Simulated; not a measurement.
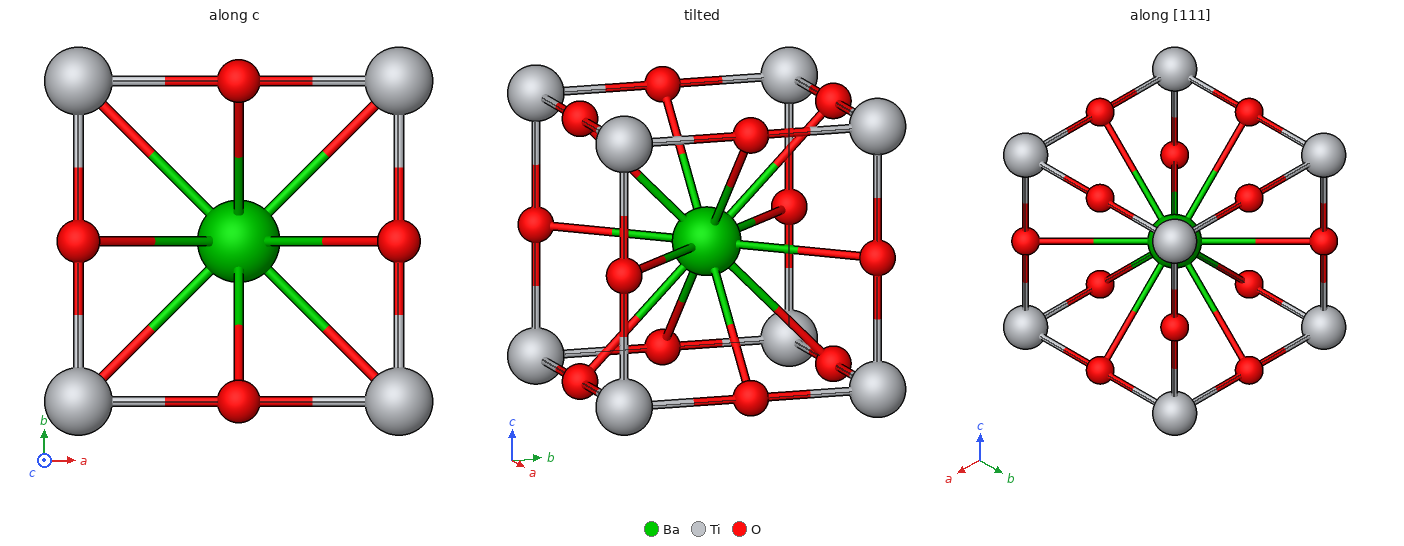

We look at a ball-and-stick model of the crystal along the c axis, slightly off an axis and along [111]. Atoms at the boundary of the conventional unit cell (the box) are drawn once for each face, edge or corner they touch.

**Read off the composition.**

BaTiO₃. The cell holds 1 Ba, 1 Ti, 3 O, counting shared atoms by their share.

**What are the crystal system and the lattice centring?**

Primitive cubic.

**Give the space group.**

Pm-3m (No. 221), with Ba on 1b, Ti on 1a and O on 3d.

**To which structure type does it belong?**

Cubic perovskite.

**What does the coordination shell of Ba look like?**

Twelve O in a cuboctahedral arrangement.

**Describe the bonded network.**

The bonds build a three-dimensional framework.

It goes back to a structure listed in the Materials Project. It was relaxed with DFT PBE, scalar-relativistic, plane waves, PAW under a constraint or pressure on the cell, so some stress remains.

At this level of theory the cell isn't at rest (compressed, at 25 GPa), so its distances can differ from those at equilibrium, the more so the softer the solid.

Time and hardware: the run behind this (5 atoms in its input) needed 14 s of wall time on one thread of Arm Neoverse V2, with a peak memory of 0.37 GiB. Command: `dft run input.yaml --threads 1 --pin off --max-ram 2560MiB --backend cpu --events-out ev --progress --plain --runs-dir out`. The host was shared, and the program was a development build.
